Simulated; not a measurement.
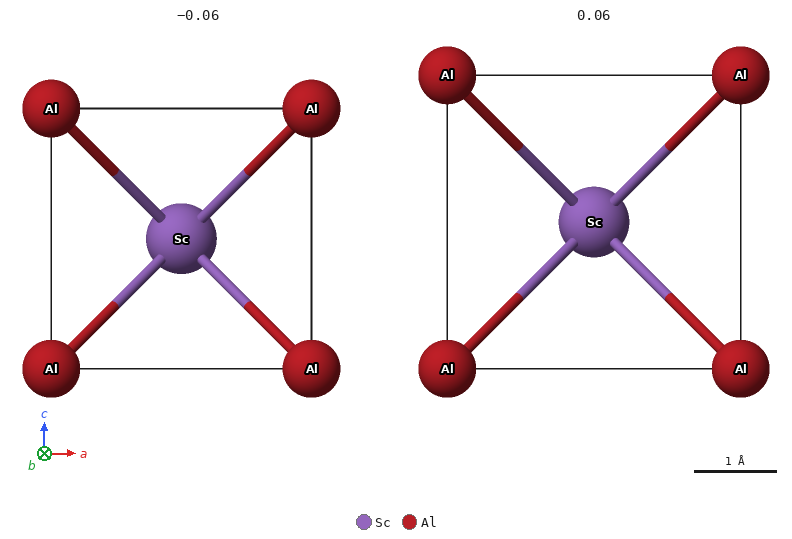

Solid ScAl (set up in Pm-3m), under equal strain along all axes (cell held, atoms fixed by symmetry), with energies (extrapolated to zero smearing) counted from the relaxed crystal, which is the row at zero. The picture shows the first and the last member. The picture is a ball-and-stick view of the cell of the calculation, seen along the b axis.

Computed with an electronic-structure code: DFT PBE, scalar-relativistic, plane waves, PAW. Settings: plane-wave cutoff 420 eV; k-point mesh 12 × 12 × 12; occupations gaussian; smearing width 0.1 eV; no spin polarisation.

```csv
strain,energy (meV/atom),a (Å)
−0.06,178.79,3.176
−0.04,74.33,3.244
−0.02,17.20,3.312
0.0,0.00,3.379
0.02,15.76,3.447
0.04,?,?
0.06,124.78,3.582
```

**Estimate the missing row from the others, and compare with the calculation.**

A parabola through three neighbouring rows (0.0, 0.02, 0.06) gives, with Lagrange weights, (−0.3333)(0.00) + (1.0000)(15.76) + (0.3333)(124.78) = 57.35 meV/atom. The calculation gives 58.96 meV/atom (a = 3.514 Å). The estimate is 1.61 meV/atom too low. From the first member to the last: Sc–Sc 3.176 → 3.582 Å, Al–Sc 2.751 → 3.102 Å.

The whole series:

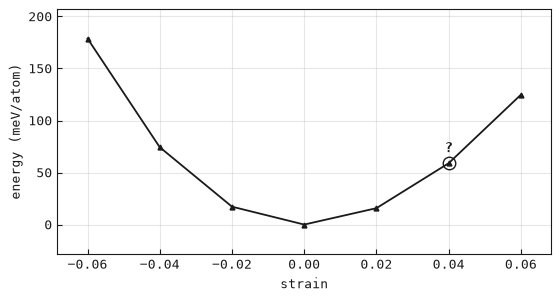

Timing: 7 of the runs behind this (PBE single point; inputs of 2 atoms) took 1.6 to 2 s of wall time each (median 1.9 s), on one thread (processor not recorded). The program was a development build.
